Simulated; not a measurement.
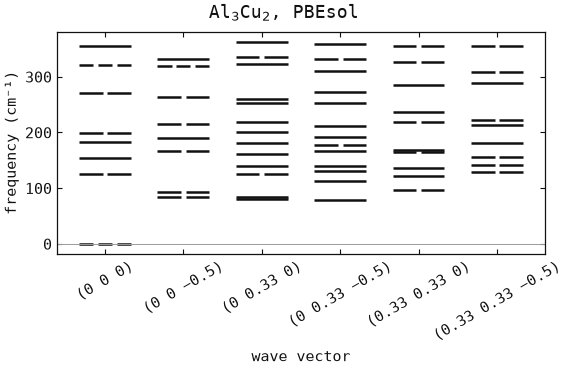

The plot gives the computed phonon frequencies at several wave vectors (in fractions of the reciprocal vectors of the given cell) for Al₃Cu₂, space group P-3m1 (No. 164). Imaginary frequencies are drawn as negative.

The given structure:
```yaml
crystal:
  lattice:
    - [4.10104, 0.00000, 0.00000]
    - [-2.05052, 3.55161, 0.00000]
    - [0.00000, 0.00000, 4.98559]
  atoms:
    - { symbol: Al, position: [0.00000, 0.00000, 0.00000] }
    - { symbol: Al, position: [0.33333, 0.66667, 0.35171] }
    - { symbol: Al, position: [0.66667, 0.33333, 0.64829] }
    - { symbol: Cu, position: [0.33333, 0.66667, 0.84284] }
    - { symbol: Cu, position: [0.66667, 0.33333, 0.15716] }
```

Method: harmonic phonon frequencies at the irreducible points of a q mesh with atoms at rest in the given cell, q in fractions of the reciprocal cell vectors, no long-range term at q = 0, imaginary frequencies are negative, the first points where there are many; plane waves with PAW datasets. Level: PBEsol, no spin polarisation.

```csv
setting,value
wave cutoff,420 eV
k mesh,12×12×8
occupations,Fermi–Dirac
smearing width,0.15 eV
pressure,0 GPa
phonon method,linear response
q mesh,3×3×2
```

Question: Are there unstable modes?

Answer: No frequency is imaginary, so the structure is stable to these displacements at the wave vectors computed.

Question: Where does the highest mode lie?

Answer: The highest mode among the wave vectors computed lies at 362.7 cm⁻¹, at (0 0.33 0).

Keep in mind: metal sensitive to the k mesh.

The computed values:

| at | frequency (cm⁻¹) |
| --- | --- |
| (0 0 0) | 0.0 |
| (0 0 0) | 0.0 |
| (0 0 0) | 0.0 |
| (0 0 0) | 125.5 |
| (0 0 0) | 125.5 |
| (0 0 0) | 154.0 |
| (0 0 0) | 183.1 |
| (0 0 0) | 199.5 |
| (0 0 0) | 199.5 |
| (0 0 0) | 270.8 |
| (0 0 0) | 270.8 |
| (0 0 0) | 321.7 |
| (0 0 0) | 321.7 |
| (0 0 0) | 322.5 |
| (0 0 0) | 355.1 |
| (0 0 −0.5) | 83.6 |
| (0 0 −0.5) | 83.6 |
| (0 0 −0.5) | 92.5 |
| (0 0 −0.5) | 92.5 |
| (0 0 −0.5) | 166.5 |
| (0 0 −0.5) | 170.8 |
| (0 0 −0.5) | 190.1 |
| (0 0 −0.5) | 215.2 |
| (0 0 −0.5) | 215.2 |
| (0 0 −0.5) | 262.7 |
| (0 0 −0.5) | 262.7 |
| (0 0 −0.5) | 318.8 |
| (0 0 −0.5) | 321.7 |
| (0 0 −0.5) | 321.7 |
| (0 0 −0.5) | 331.7 |
| (0 0.33 0) | 80.2 |
| (0 0.33 0) | 84.9 |
| (0 0.33 0) | 125.8 |
| (0 0.33 0) | 127.7 |
| (0 0.33 0) | 139.6 |
| (0 0.33 0) | 161.4 |
| (0 0.33 0) | 180.6 |
| (0 0.33 0) | 200.6 |
| (0 0.33 0) | 219.1 |
| (0 0.33 0) | 252.0 |
| (0 0.33 0) | 260.1 |
| (0 0.33 0) | 323.1 |
| (0 0.33 0) | 334.8 |
| (0 0.33 0) | 335.8 |
| (0 0.33 0) | 362.7 |
| (0 0.33 −0.5) | 78.3 |
| (0 0.33 −0.5) | 112.5 |
| (0 0.33 −0.5) | 130.2 |
| (0 0.33 −0.5) | 139.0 |
| (0 0.33 −0.5) | 167.5 |
| (0 0.33 −0.5) | 176.8 |
| (0 0.33 −0.5) | 180.2 |
| (0 0.33 −0.5) | 191.3 |
| (0 0.33 −0.5) | 210.6 |
| (0 0.33 −0.5) | 252.5 |
| (0 0.33 −0.5) | 273.4 |
| (0 0.33 −0.5) | 309.6 |
| (0 0.33 −0.5) | 331.9 |
| (0 0.33 −0.5) | 332.9 |
| (0 0.33 −0.5) | 357.9 |
(the first 60 of 90 rows)

Run time: the PBEsol phonon run behind this took 22 min (wall time) on 4 threads of AMD EPYC 7R43 (Zen 3), with a peak memory of 3.3 GiB. Launch command: `dft run input.yaml --threads 4 --pin off --max-ram 12288MiB --backend cpu --events-out ev --progress --plain --runs-dir out`. The host was shared, and the program was a development build.
